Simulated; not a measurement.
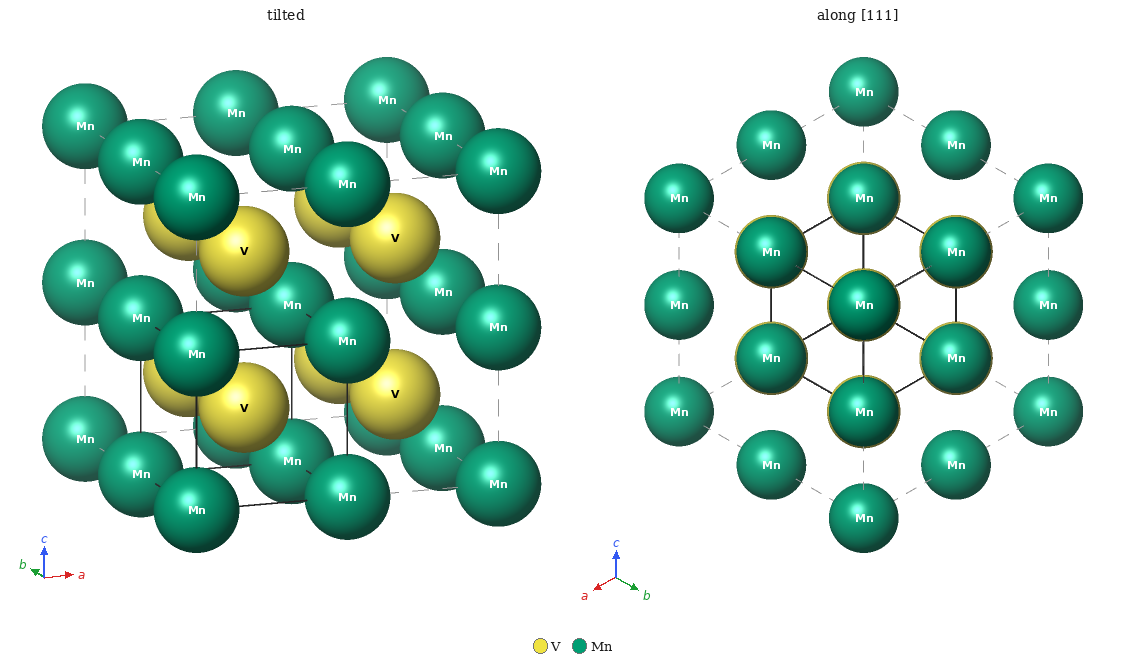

Spheres-only representation of a periodic structure, projected slightly off an axis and along [111]. The structure is repeated 2×2×2 times; solid lines mark one conventional unit cell. Cell: a = 2.873 Å, b = 2.873 Å, c = 2.873 Å, α = 90.00°, β = 90.00°, γ = 90.00°.

The solid is MnV. Its lattice is primitive cubic, its space group Pm-3m (No. 221). In terms of structure types, this is caesium chloride (CsCl, B2) type. Cell content: 1 Mn, 1 V, that is 1 formula unit. Each V has eight Mn in a cubic arrangement at about 2.5 Å. Mn is linked to eight V in a cubic arrangement at about 2.5 Å. Not all metal-metal contacts are counted.

Provenance: a structure as deposited in the Crystallography Open Database, with elements exchanged, so it need not be a known form of the compound. The geometry comes from a coarse first relaxation with DFT PBE, scalar-relativistic, plane waves, PAW.

Time and hardware: the PBE cell relaxation behind this (2 atoms in its input) took 6 s of wall time on one thread (processor not recorded). The program was a development build.
